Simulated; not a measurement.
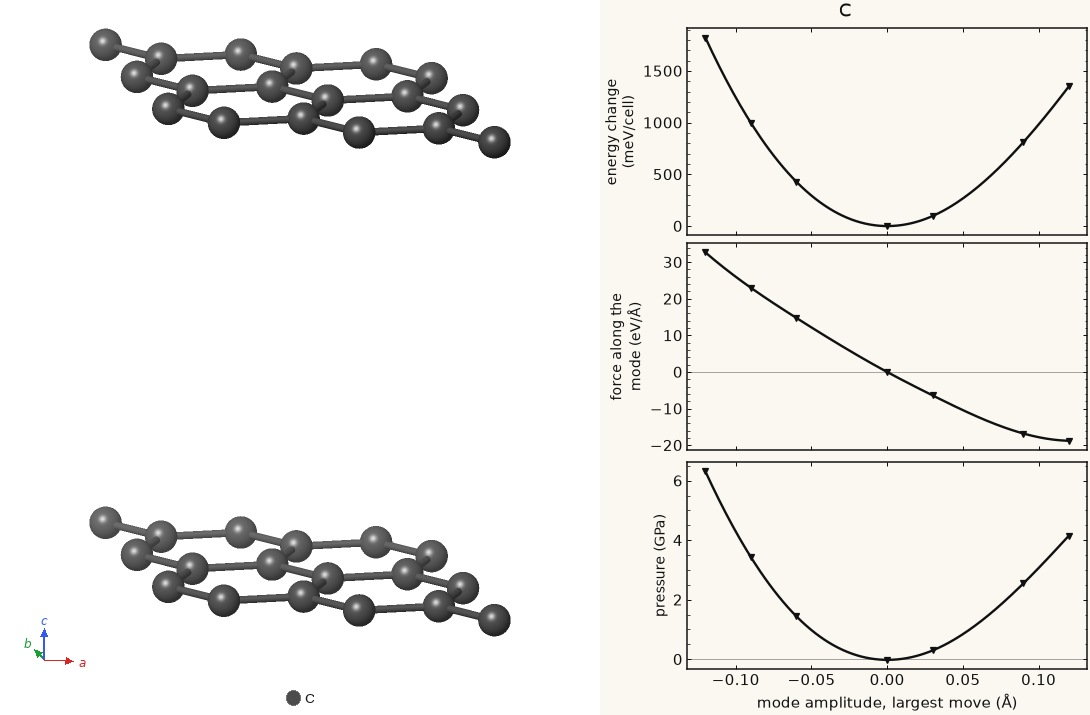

Calculation: a normal mode of the cell frozen into a crystal at growing amplitude, by plane-wave density functional theory with PAW datasets, free energies less that of the undisturbed cell, pressure positive in compression; scalar-relativistic. Level: r2SCAN, no spin polarisation.

wave cutoff 500 eV; k mesh 30×30×4; occupations Gaussian; smearing width 0.15 eV; k shift (0, 0, 0) (mesh steps); start relaxed.

The given structure:
```
CELL_PARAMETERS angstrom
2.45596 0.00000 0.00000
-1.22798 2.12692 0.00000
0.00000 0.00000 17.04769
ATOMIC_POSITIONS crystal
C 0.33333 0.66667 0.00000
C 0.33333 0.66667 0.50000
C 0.66667 0.33333 0.00000
C 0.66667 0.33333 0.50000
```

Displacement pattern for amplitude 1 (x, y, z for each atom, in the order of the cell):
```json
{"atom": "C1", "x": "0.71", "y": "0.71", "z": "0.00"}
{"atom": "C2", "x": "0.00", "y": "0.00", "z": "0.00"}
{"atom": "C3", "x": "-0.71", "y": "-0.71", "z": "0.00"}
{"atom": "C4", "x": "0.00", "y": "0.00", "z": "0.00"}
```

**Figure.** Energy change, force along the mode and pressure against mode amplitude for C, space group P6/mmm (No. 191). The slab (repeated in the plane, vacuum cut away) is drawn beside the plot.

The energy rises on both sides of the starting structure, which is therefore the lowest of these points. The energy change is 1821.3 meV/cell at mode amplitude −0.12 Å and 1351.0 meV/cell at 0.12 Å; the lowest computed point is at mode amplitude 0.00 Å (0.0 meV/cell), and no other minimum shows. The force along the mode falls from 32.7 eV/Å at mode amplitude −0.12 Å to −18.8 eV/Å at 0.12 Å, and changes sign near 0.00 Å. The pressure goes from 6.309 GPa at mode amplitude −0.12 Å to 4.154 GPa at 0.12 Å, not monotonically, with a low of −0.020 GPa at 0.00 Å. The harmonic force constant k (E = k x²/2 near the start) is 224 eV/Å².

Cost: 7 of the runs behind this (r2SCAN single point; inputs of 4 atoms) took 32 s to 2.1 min of wall time each (median 1.7 min), on 2 threads of Intel Xeon Platinum 8259CL (Skylake/Cascade Lake). Launch command: `dft run input.yaml --threads 2 --pin off --max-ram 5120MiB --backend cpu --events-out ev --progress --plain --runs-dir out`. The hosts were shared, so the times are rough. The program was a development build.
